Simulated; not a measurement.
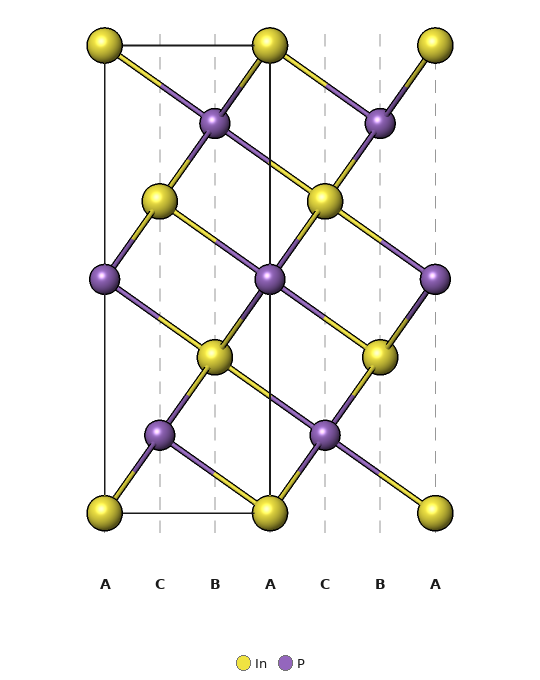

The picture looks along a close-packed row of the hexagonal mesh; [111] points upwards. The dashed lines mark the three columns A (0, 0), B (1/3, 2/3) and C (2/3, 1/3). The box is the hexagonal cell of the face-centred cubic lattice. The sequence starts with the first layer at or above the cell's origin.

System InP; source of the atomic positions: a calculation's input that goes back to an entry of the Crystallography Open Database (an earlier step may have relaxed or displaced it).

Q: List the layers of one repeat.

A: In(A) – P(C) – In(B) – P(A) – In(C) – P(B) (six layers in 9.89 Å).

Q: How are the P layers alone stacked?

A: P layers alone: CAB, the cubic close-packed type.

Q: Which positions between or in the P layers do the other atoms fill?

A: In: three octahedral sites (per hexagonal cell).

Heights of the layers:

| layer | atoms (column) | height (Å) | to next (Å) |
| --- | --- | --- | --- |
| 1 | In(A) | 0.00 | 1.65 |
| 2 | P(C) | 1.65 | 1.65 |
| 3 | In(B) | 3.30 | 1.65 |
| 4 | P(A) | 4.95 | 1.65 |
| 5 | In(C) | 6.59 | 1.65 |
| 6 | P(B) | 8.24 | 1.65 |

The r2SCAN single point behind this (2 atoms in its input) took 7.4 s on one thread (processor not recorded). The program was a development build.
